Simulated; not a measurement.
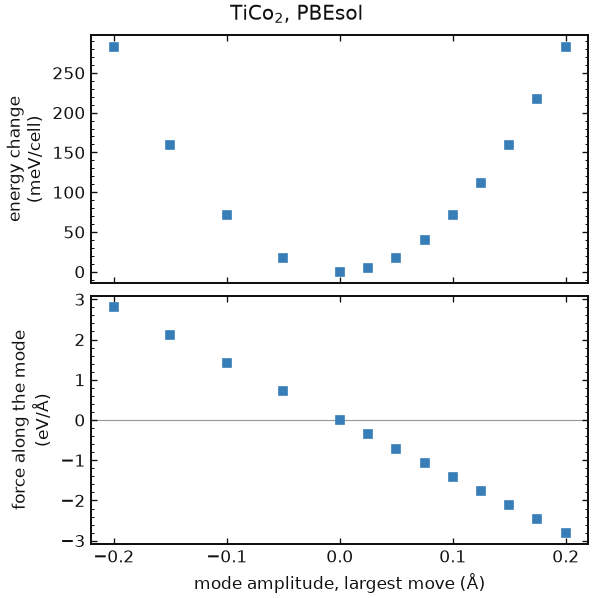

The figure shows the energy change and force along the mode against mode amplitude for TiCo₂, space group Fd-3m (No. 227).

Structure:
```
CELL_PARAMETERS angstrom
0.00000 3.27632 3.27632
3.27632 0.00000 3.27632
3.27632 3.27632 0.00000
ATOMIC_POSITIONS crystal
Ti 0.50000 0.50000 0.50000
Ti 0.75000 0.75000 0.75000
Co 0.12500 0.12500 0.12500
Co 0.62500 0.12500 0.12500
Co 0.12500 0.12500 0.62500
Co 0.12500 0.62500 0.12500
```

Displacement pattern for amplitude 1 (x, y, z for each atom, in the order of the cell):
```
atom      x      y      z
 Ti1   0.00   1.00   0.00
 Ti2   0.00   1.00   0.00
 Co3  -0.09  -0.41  -0.09
 Co4   0.09  -0.41  -0.09
 Co5  -0.09  -0.41   0.09
 Co6   0.09  -0.41   0.09
```

Computed with an electronic-structure code: a normal mode of the cell frozen into a crystal at growing amplitude, by plane-wave density functional theory with PAW datasets, free energies less that of the undisturbed cell; scalar-relativistic. Level: PBEsol, no spin polarisation.

- wave cutoff: 420 eV
- k mesh: 12×12×12
- occupations: Gaussian
- smearing width: 0.15 eV
- k shift: (0, 0, 0) (mesh steps)
- start: relaxed

The points at mode amplitude −0.15, −0.05, 0.1 and 0.2 follow from computed ones by symmetry.

Is the starting structure at a minimum along this coordinate?

Yes: the energy rises on both sides of the starting structure, which is therefore a minimum along this path.

Read off the course of the force along the mode.

It falls from 2.80 eV/Å at mode amplitude −0.200 Å to −2.80 eV/Å at 0.200 Å, and changes sign near 0.000 Å.

What does the calculation give for the harmonic force constant k (E = k x²/2 near the start)?

14.3 eV/Å².

What does the calculation give for the phonon wavenumber?

167 cm⁻¹.

Limits of the calculation: no spin polarisation, a magnetic state may lie lower.

Timing: 9 of the runs behind this (PBEsol single point; inputs of 6 atoms) took 19 to 33 s of wall time each (median 33 s), on 1 to 2 threads of Arm Neoverse V1 or Arm Neoverse V2. Launch command of the longest: `dft run input.yaml --threads 2 --pin off --max-ram 5120MiB --backend cpu --events-out ev --progress --plain --runs-dir out`. The hosts were shared with other jobs. The program was a development build.
